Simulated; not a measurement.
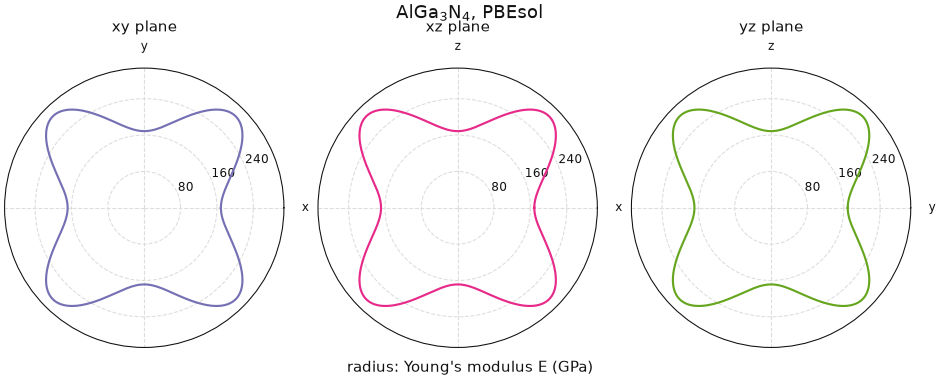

The picture above shows the Young's modulus as a function of direction in the xy, xz and yz planes for AlGa₃N₄, space group P-43m (No. 215).

The given structure:
```yaml
crystal:
  lattice:
    - [4.46754, 0.00000, 0.00000]
    - [0.00000, 4.46754, 0.00000]
    - [0.00000, 0.00000, 4.46754]
  atoms:
    - { symbol: Al, position: [0.00000, 0.00000, 0.00000] }
    - { symbol: Ga, position: [0.50000, 0.50000, 0.00000] }
    - { symbol: Ga, position: [0.50000, 0.00000, 0.50000] }
    - { symbol: Ga, position: [0.00000, 0.50000, 0.50000] }
    - { symbol: N, position: [0.75503, 0.75503, 0.24497] }
    - { symbol: N, position: [0.75503, 0.24497, 0.75503] }
    - { symbol: N, position: [0.24497, 0.75503, 0.75503] }
    - { symbol: N, position: [0.24497, 0.24497, 0.24497] }
```

Computed with an electronic-structure code: elastic stress-strain coefficients at zero temperature from small strains of the given cell, Voigt order xx yy zz yz xz xy, Cartesian axes of the cell vectors; plane waves with PAW datasets, Γ-centred k mesh. Level: PBEsol, no spin polarisation.

wave cutoff 420 eV; k mesh 6×6×6; occupations fixed; ions relaxed; strain amplitude 0.002.

This calculation gives: bulk modulus 191.4 GPa, shear modulus 108.2 GPa, least Young's modulus over all directions 168.6 GPa and largest 369.1 GPa.

Now the level changes from PBEsol to LDA, and the cell is that level's own (10.85 against 11.15 Å³/atom). What happens?

The bulk modulus rises from 191.4 to 204.2 GPa (+6.7 %), the shear modulus rises from 108.2 to 114.1 GPa (+5.5 %), the least Young's modulus over all directions rises from 168.6 to 177.9 GPa (+5.5 %) and the largest rises from 369.1 to 390.5 GPa (+5.8 %).

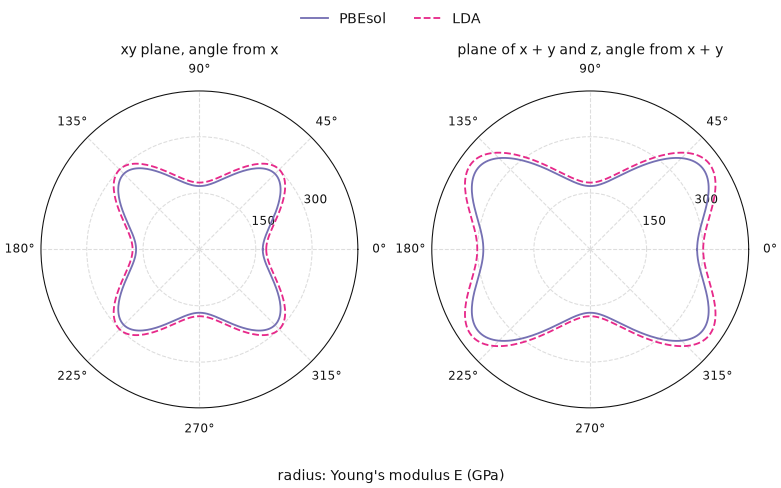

The two results together.

Wall-clock times with 8 atoms in the input: LDA elastic-constant run, 5.8 min; PBEsol elastic-constant run, 7 min. They ran on 2 threads of Intel Xeon at 2.5 GHz (Skylake/Cascade Lake). Launch command: `dft run input.yaml --threads 2 --pin off --max-ram 7168MiB --backend cpu --events-out ev --progress --plain --runs-dir out`. This isn't a like-for-like benchmark. The hosts were shared with other jobs. The program was a development build.
